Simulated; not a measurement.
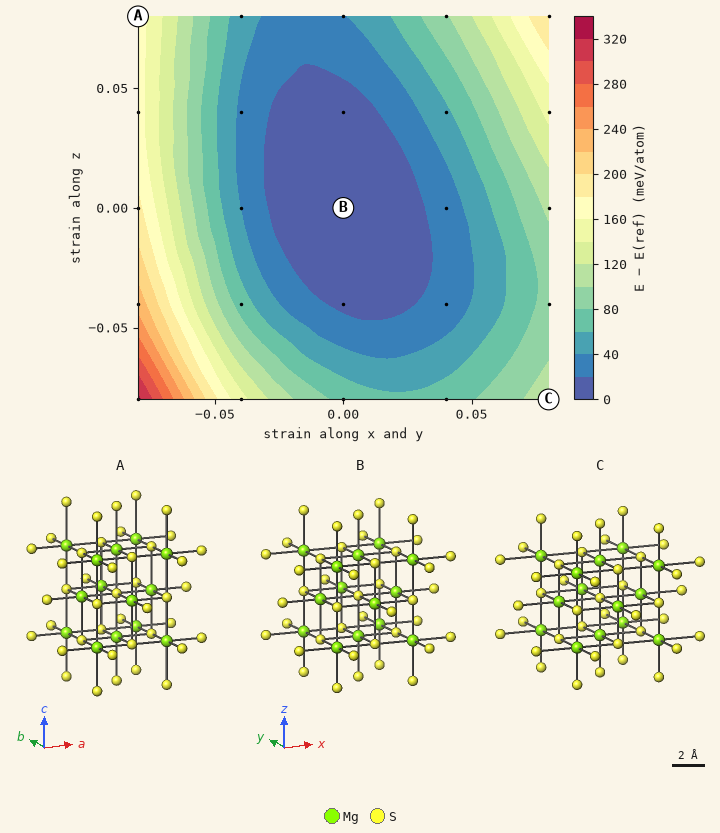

A scan of a crystal of MgS (Fm-3m): the cell is strained equally along x and y and separately along z, with the atoms kept at their fractional coordinates. x, y and z are the Cartesian axes of the input. The map is interpolated between the computed points (dots). The lettered frames are marked on it. The picture is a ball-and-stick view of the conventional cell (4 times the calculation's cell), seen slightly off an axis. Lengths and directions refer to the drawn axes.

Theory: DFT r2SCAN, scalar-relativistic, plane waves, PAW. Settings: plane-wave cutoff 500 eV; k-point mesh 8 × 8 × 8; occupations gaussian; smearing width 0.05 eV; no spin polarisation. Energies (free energies at the smearing named) are counted from the cell as listed in its source, which wasn't relaxed.

What does the map show?

Answer. In pairs of (strain along x and y; strain along z): the lowest computed point lies at (0.000, 0.000) (0 meV/atom), the highest at (−0.080, −0.080) (325 meV/atom). The valley is tilted: raising the in-plane strain is made harder by raising the strain along z. Over the ranges scanned the energy rises more along the first axis, the in-plane strain. The pressure runs from −11.5 GPa at (0.080, 0.080) to 33.0 GPa at (−0.080, −0.080). The frames lie at A (−0.080, 0.080): 170 meV/atom, B (0.000, 0.000): 0 meV/atom, C (0.080, −0.080): 110 meV/atom.

Run times: 25 of the runs behind this (r2SCAN single point; inputs of 2 atoms) took 1.3 to 2.7 s of wall time each (median 2.2 s), on one thread (processor not recorded). The program was a development build.
